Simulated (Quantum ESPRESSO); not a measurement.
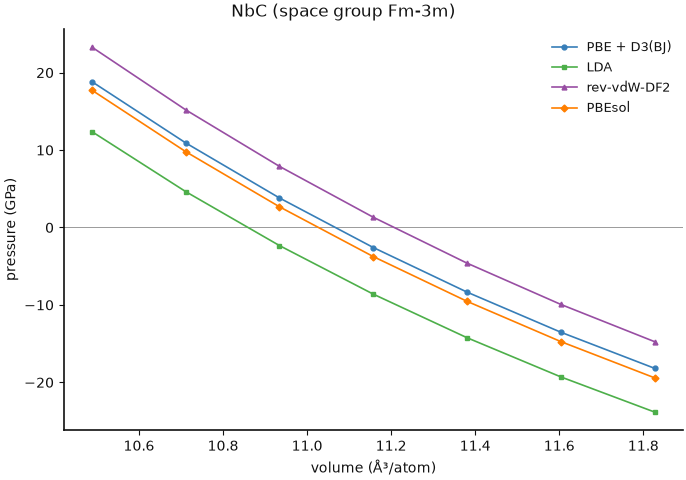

The figure shows the pressure against volume, with one curve for each functional, for NbC (space group Fm-3m).

Computed with Quantum ESPRESSO 7.5: plane-wave DFT, no spin polarisation; energies at scaled volumes of the given cell, shape and fractions fixed, counted from the fit's minimum, third-order Birch-Murnaghan fit. All runs: no spin polarisation.

```json
{"setting": "k mesh", "value": "10×10×10"}
{"setting": "occupations", "value": "Fermi–Dirac"}
{"setting": "smearing width", "value": "0.05 eV"}
{"setting": "wave cutoff", "value": "1116 eV"}
{"setting": "density cutoff", "value": "4463 eV"}
```

Settings that differ: PBE + D3(BJ): potentials PseudoDojo-0.4.1-SR-PBE-standard; LDA: potentials PseudoDojo-0.4.1-SR-LDA-standard; rev-vdW-DF2: potentials PseudoDojo-0.4.1-SR-PBE-standard; PBEsol: potentials PseudoDojo-0.4.1-SR-PBEsol-standard.

> Order the curves by fitted equilibrium volume, smallest first.

LDA 10.860, PBEsol 11.028, PBE + D3(BJ) 11.069, rev-vdW-DF2 11.209 Å³/atom.

> Order the curves by fitted bulk modulus, smallest first.

Rev-vdW-DF2 305.9, PBE + D3(BJ) 314.0, PBEsol 320.0, LDA 333.3 GPa.

Note: potentials made for another functional (rev-vdW-DF2).

Cost: 32 timed runs behind this (inputs of 2 atoms) needed 18 s to 10 min of wall time each (median 31 s), on one thread of Arm Neoverse V1 or Arm Neoverse V2. Of these: PBEsol single point (7 runs), 18 to 26 s each; rev-vdW-DF2 equation of state, 10 min. Launch command: `OMP_NUM_THREADS=1 pw.x -in pw.in > pw.out`. This isn't a like-for-like benchmark. The hosts were shared with other jobs, which can slow a run.
